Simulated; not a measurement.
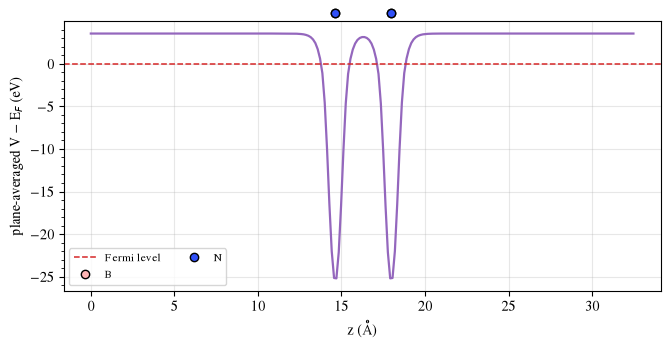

Figure 1: BN (slab). Plane average of the electrostatic potential energy of an electron across the slab. Circles mark the heights of the atoms.

Level of theory: DFT r2SCAN, scalar-relativistic, plane waves, PAW.

Core electrons are frozen (PAW), and the valence fields are smoothed inside the atomic spheres.

### How far above the Fermi level of the calculation is the vacuum level?

3.6 eV. The slab has a gap, so where the Fermi level lies in it, or at its edge, is a convention, and this isn't a work function in the metallic sense.

### How thick is the slab, and how wide the vacuum?

The outermost nuclei are 3.4 Å apart, in 2 atomic planes; the rest of the cell's height, 29.3 Å, is vacuum.

The run behind this (4 atoms in its input) took 29 s of wall time on one thread of AMD EPYC (Zen 3), with a peak memory of 0.81 GiB. The host was shared, and the program was a development build.
